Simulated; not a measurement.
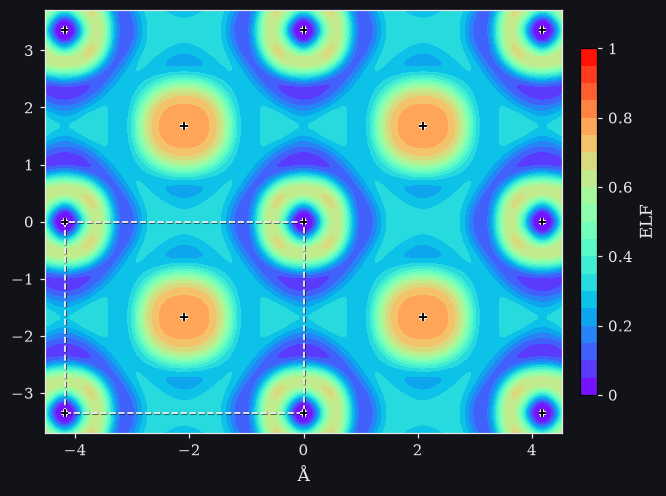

The ELF on a plane through atoms (crosses mark nuclei in the plane).

These are results of an electronic-structure code, DFT, PBEsol, PAW with the program's default frozen-core files, scalar-relativistic, not measurements.

Candidates:
A. TiRh, a = 4.27 Å, b = 4.18 Å, c = 3.35 Å, α = 90.00°, β = 91.61°, γ = 90.00°. Space group C2/m; changed on purpose from its base cell (equal xy, yz and zx shear strains of +2 %, PAW files); computed pressure about −7 GPa in this cell; computed without spin polarisation.
B. LaSe, a = 6.09 Å, b = 6.09 Å, c = 6.09 Å, α = 90.00°, β = 90.00°, γ = 90.00°. Space group Fm-3m; computed pressure about −2 GPa in this cell; computed without spin polarisation.
C. CdO, a = 4.76 Å, b = 4.76 Å, c = 4.76 Å, α = 90.00°, β = 90.00°, γ = 90.00°. Space group Fm-3m; computed pressure about −6 GPa in this cell.

Which system is this?

Candidate A: TiRh on the (100) plane of the conventional cell, which holds Ti and Rh. Ti–Rh (2.68 Å): the ELF is about 0.25 at the midpoint; no shared electron pair shows on this line.

Run times: 3 timed runs behind this (inputs of 2 atoms) took 2 to 6.5 s of wall time each, on one thread of Intel Xeon 6975P-C (Granite Rapids). Launch command: `dft run input.yaml --threads 1 --pin off --max-ram 3072MiB --backend cpu --events-out ev --progress --plain --runs-dir out`. The hosts were shared, and the program was a development build.
